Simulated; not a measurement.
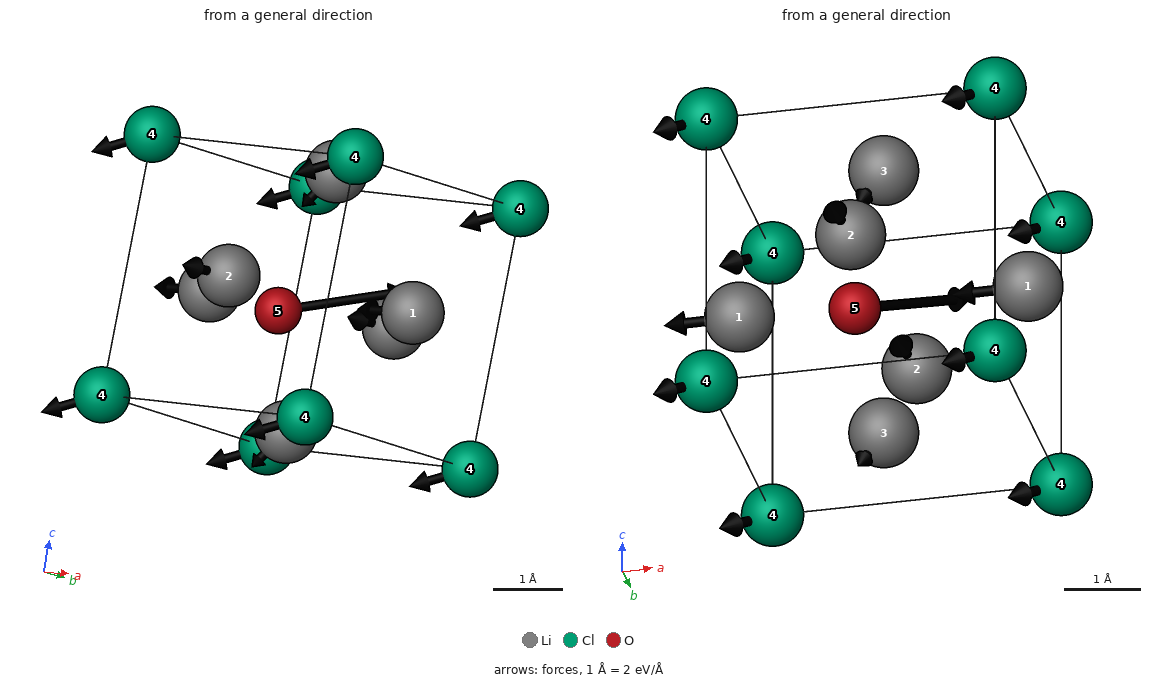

Drawn in the spheres-only manner and seen from two general directions. Thin lines show the simulation cell, with boundary atoms drawn in all their periodic places. The arrows are the computed forces on the atoms.

System: Li₃ClO. Level of theory and settings: DFT PBEsol, scalar-relativistic, plane waves, PAW, cutoff 420 eV, k-mesh 6×6×6, Gaussian smearing of 0.05 eV, no spin polarisation.

Are the atoms in equilibrium?

No. The atoms still feel forces of up to about 3.2 eV/Å, far above a usual threshold of 0.01 to 0.03 eV/Å.

Which atom is furthest from force balance?

O5, about 3.2 eV/Å.

Its origin is a structure listed in the Materials Project. The cell was then strained or its atoms displaced on purpose. An electronic-structure calculation with the program was run on it.

Cost: the PBEsol single point behind this (5 atoms in its input) took 11 s on one thread (processor not recorded). The program was a development build.
